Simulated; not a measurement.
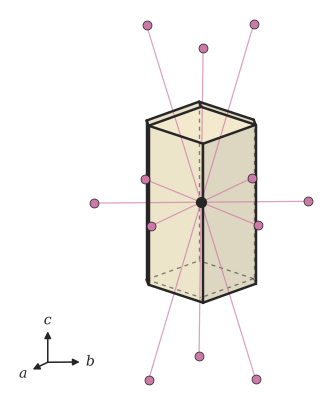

For SrHgO2, the geometry relaxed with DFT PBE, scalar-relativistic, plane waves, PAW: the Wigner–Seitz cell of the crystal's lattice, with lines to the lattice points that define its faces. All values are computed from the atomic coordinates in the standard setting (tolerance 0.002 Å).

a = 3.894 Å, b = 3.894 Å, c = 19.114 Å, α = 90.00°, β = 90.00°, γ = 120.00°; space group R-3m, No. 166, hexagonal axes.

Which of Fedorov's five parallelohedra is it?

A rhombic dodecahedron: 12 faces (12 with 4 edges), 24 edges, 14 vertices. Its volume is that of the primitive cell, 83.7 Å³.

Which lattice vectors do the faces bisect?

| example | length (Å) | faces | edges of each | area (Å²) |
| --- | --- | --- | --- | --- |
| a + b | 3.89 | 6 | 4 | 13.4 |
| 2/3 a + 1/3 b + 1/3 c | 6.76 | 6 | 4 | 4.6 |

The PBE cell relaxation behind this (4 atoms in its input) took 2.2 min on one thread of Intel Xeon Platinum 8488C (Sapphire Rapids), with a peak memory of 0.59 GiB. The host was shared, so the time is rough. The program was a development build.
